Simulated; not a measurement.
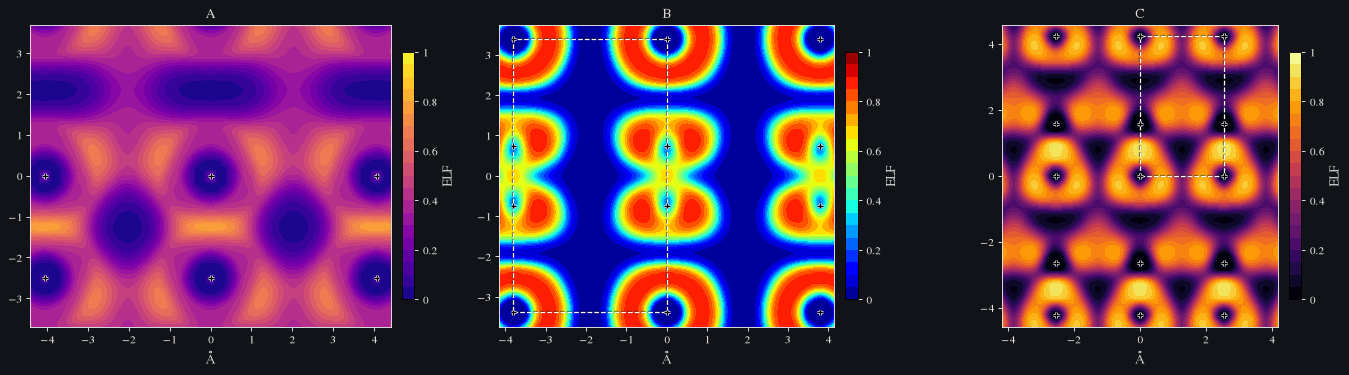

The ELF of 3 systems, each on a plane through atoms (crosses mark nuclei in the plane).

The calculation used Kohn-Sham DFT of a periodic cell, PBE, built-in PAW.

System 1: BaO₂, the (010) plane of the conventional cell. Space group I4/mmm; computed pressure about 3 GPa in this cell.

```xyz
6
Lattice="3.8016 0.0000 0.0000 0.0000 3.8016 0.0000 0.0000 0.0000 6.7786" Properties=species:S:1:pos:R:3 pbc="T T T"
Ba    0.0000    0.0000    0.0000
Ba    1.9008    1.9008    3.3893
O     0.0000    0.0000    4.1302
O     1.9008    1.9008    0.7409
O     0.0000    0.0000    2.6484
O     1.9008    1.9008    6.0377
```

System 2: BN, the (010) plane of the conventional cell. Space group P6₃mc; a cell that goes back to a database of computed crystals (as listed there, or changed since), not necessarily the ambient phase.

System 3: Ge, the (100) plane of the conventional cell. Space group P6₃/mmc; a cell that goes back to a database of computed crystals (as listed there, or changed since), not necessarily the ambient phase.

Question: Which map belongs to which system?

Answer: Panel A is system 3, Ge: the plane holds Ge. Ge–Ge (2.51 Å): the ELF peaks at about 0.80 between the atoms (localised, covalent bonding). Panel B is system 1, BaO₂: the plane holds Ba and O. O–O (1.48 Å): the ELF peaks at about 0.70 between the atoms. Panel C is system 2, BN: the plane holds N and B. B–N (1.58 Å): the ELF peaks at about 0.95 between the atoms (a shared but strongly polarised pair).

Wall time of the runs: PBE single point (2 runs, 3 to 4 atoms), 1.8 to 4 s each; PBE cell relaxation (4 atoms), 19 s. They ran on one thread of Intel Xeon at 2.3 GHz. Launch command: `dft run input.yaml --threads 1 --pin off --max-ram 3584MiB --backend cpu --events-out ev --progress --plain --runs-dir out`. The times give a sense of scale, and aren't a controlled comparison. The hosts were shared, and the program was a development build.
